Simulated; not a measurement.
Co

```yaml
crystal:
  lattice:
    - [2.80464, 0.00000, 0.00000]
    - [0.00000, 2.80464, 0.00000]
    - [0.00000, 0.00000, 2.80464]
  atoms:
    - { symbol: Co, position: [0.00000, 0.00000, 0.00000] }
    - { symbol: Co, position: [0.50000, 0.50000, 0.50000] }
```

Space group Im-3m (the run itself found Pm-3m); a cell that goes back to a database of computed crystals (as listed there, or changed since), not necessarily the ambient phase; computed pressure about −7 GPa in this cell; spin-polarised.

Level of theory: DFT, PBE, PAW with the program's default frozen-core files, scalar-relativistic.

Core electrons are frozen (PAW), and the valence fields are smoothed inside the atomic spheres.

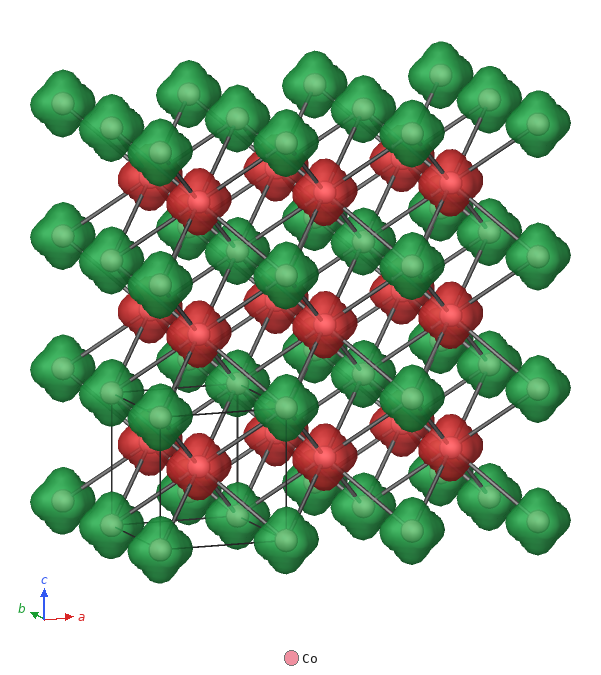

Figure 1. Isosurfaces of the spin density at +0.2 (green) and −0.2 e/Å³ (red), seen slightly off an axis. Sticks mark near contacts.

**Describe the spin distribution.**

The largest spin moments sit on Co: +0.9 μB and −0.9 μB in one cell of 2 atoms: antiferromagnetic in this solution, which needn't be the ground state, with every nearest magnetic neighbour opposed. The cell of the calculation (2 atoms) carries 0.0 μB of net spin moment.

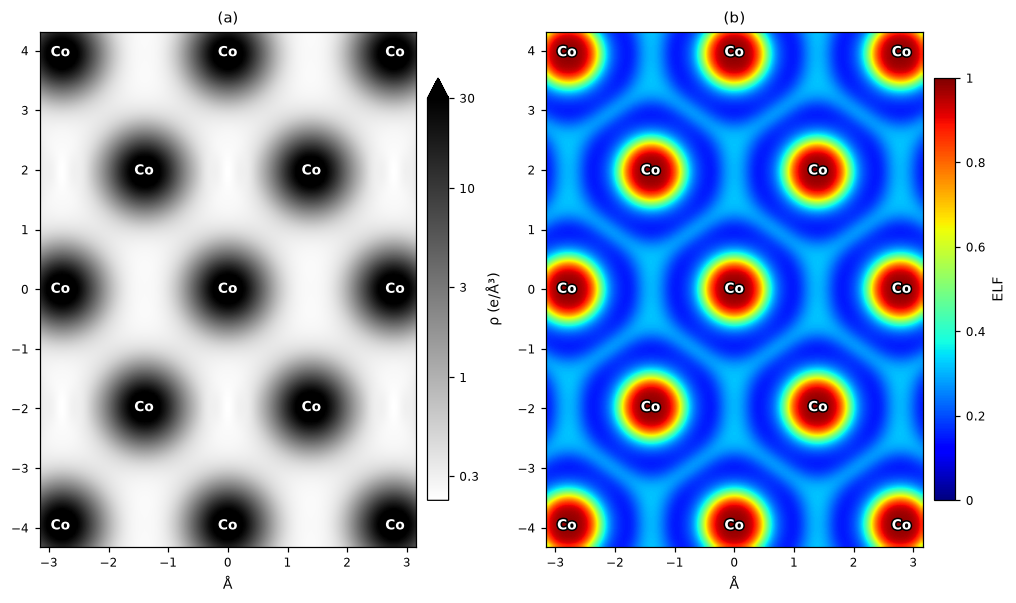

Figure 2. (a) valence charge density (pseudo); (b) electron localisation function on the (110) plane of the cell of the magnetic structure.

**Interpret the plot.**

The section cuts through Co sites.
Co–Co (2.43 Å): ρ is about 0.36 e/Å³ halfway; the ELF is about 0.25 at the midpoint; no shared electron pair shows on this line.
Between the atoms the lowest density in this plane is 0.22 e/Å³.
The features right at Co lie inside the PAW spheres, where the map follows smoothed inner orbitals and isn't to be read closely.

**Metal or insulator at this level of theory?**

It is gapless in this calculation (a metal or semimetal).

The run behind this (2 atoms in its input) took 6.3 s of wall time on one thread of Arm Neoverse V1, with a peak memory of 0.32 GiB. The command was `dft run input.yaml --threads 1 --pin off --max-ram 3072MiB --backend cpu --events-out ev --progress --plain --runs-dir out`. The host was shared, so the time is rough. The program was a development build.
